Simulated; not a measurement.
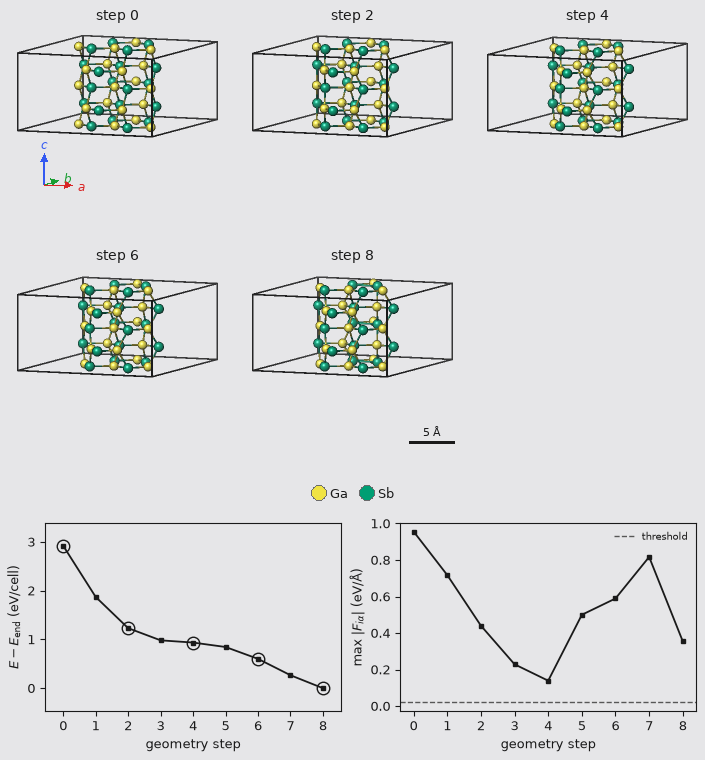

Frames of a relaxation of a wire of composition GaSb, marked on the history of the run. The picture is a ball-and-stick view of the 2 repeat of the cell, with the vacuum cut short, seen slightly off an axis.

Case: wire along [1 1 0], 16 atoms a period.

Computed with DFT PBE, scalar-relativistic, plane waves, PAW.

Input
```yaml
crystal:
  lattice:
    - [17.8, 0.0, 0.0]
    - [0.0, 20.2, 0.0]
    - [0.0, 0.0, 4.3938492984]
  atoms:
    - { symbol: Ga, position: [0.5, 0.7691639163, 0.0], spin: 0.3 }
    - { symbol: Ga, position: [0.5, 0.461548012, 0.0], spin: 0.3 }
    - { symbol: Sb, position: [0.5, 0.538451988, 0.5], spin: 0.3 }
    - { symbol: Sb, position: [0.5, 0.2308360837, 0.5], spin: 0.3 }
    - { symbol: Ga, position: [0.3765772669, 0.6153559641, 0.5], spin: 0.3 }
    - { symbol: Ga, position: [0.3765772669, 0.3077400598, 0.5], spin: 0.3 }
    - { symbol: Sb, position: [0.6234227331, 0.6922599402, 0.0], spin: 0.3 }
    - { symbol: Sb, position: [0.6234227331, 0.3846440359, 0.0], spin: 0.3 }
    - { symbol: Ga, position: [0.6234227331, 0.6153559641, 0.5], spin: 0.3 }
    - { symbol: Ga, position: [0.6234227331, 0.3077400598, 0.5], spin: 0.3 }
    - { symbol: Sb, position: [0.3765772669, 0.6922599402, 0.0], spin: 0.3 }
    - { symbol: Sb, position: [0.3765772669, 0.3846440359, 0.0], spin: 0.3 }
    - { symbol: Ga, position: [0.2531545338, 0.461548012, 0.0], spin: 0.3 }
    - { symbol: Ga, position: [0.7468454662, 0.461548012, 0.0], spin: 0.3 }
    - { symbol: Sb, position: [0.2531545338, 0.538451988, 0.5], spin: 0.3 }
    - { symbol: Sb, position: [0.7468454662, 0.538451988, 0.5], spin: 0.3 }
basis:
  ecutwfc: 420
kpoints:
  mp_grid: { grid: [1, 1, 12] }
hamiltonian:
  xc: pbe
scf:
  occupations: { method: gaussian, width: 0.05 }
  lower_state_search: "off"
output:
  forces: true
  stress: true
  eigenvalues: true
  populations: true
  write_density: true
  write_potential: true
  elf: true
  volumetric_format: npy
magnetization:
  spin_polarized: true
relax:
  adjacent_minimum: "off"
  f_tol: 0.02
  max_steps: 45
  cell: { fix: [a, b, alpha, beta, gamma], stress_tol: 0.03 }
```

Run as
```bash
dft run input.yaml --threads 4 --pin off --max-ram 11264MiB --backend cpu --events-out ev --progress --plain --runs-dir out
```

### What happens along the run?

The run was cut off at its time limit before the relaxation converged, so the last structure is only a point on the way. The largest moves relative to the structure's centre, 0.76 Å, are those of Ga13 and Ga14. By element the largest moves are Ga 0.76 Å, Sb 0.70 Å. Along the periodic axis the drawn cell goes c 8.788 → 8.620 Å (−1.9 %). Some distances before and after: Sb7–Sb11 4.394 → 3.061 Å, Ga1–Sb11 2.691 → 2.913 Å, Sb4–Ga10 2.691 → 2.582 Å, Ga2–Sb12 2.691 → 2.745 Å. Among the angles between lasting bonds that change: Sb7–Ga1–Sb11 109.5° → 63.4°, Ga6–Sb4–Ga10 109.5° → 75.8°, Ga9–Sb16–Ga14 109.5° → 86.1°. Over 8 geometry steps the energy falls by 2.919 eV per cell of the calculation. Largest force component: 0.96 eV/Å at the start, 0.35 eV/Å at the end. The program noted that the starting moments weren't kept. From step 0 to 2: Ga atoms move most (0.37 Å), energy −1.688 eV per cell of the calculation. From step 2 to 4: Ga atoms move most (0.32 Å), energy −0.296 eV per cell of the calculation. From step 4 to 6: Ga1 moves most (0.26 Å), energy −0.334 eV per cell of the calculation. From step 6 to 8: Sb atoms move most (0.39 Å), energy −0.601 eV per cell of the calculation.

The PBE cell relaxation behind this (16 atoms in its input) was stopped at its time limit after 39 min of wall time on 4 threads of Intel Xeon Platinum 8259CL (Skylake/Cascade Lake), with a peak memory of 5.3 GiB. The host was shared, so the time is rough. The program was a development build.
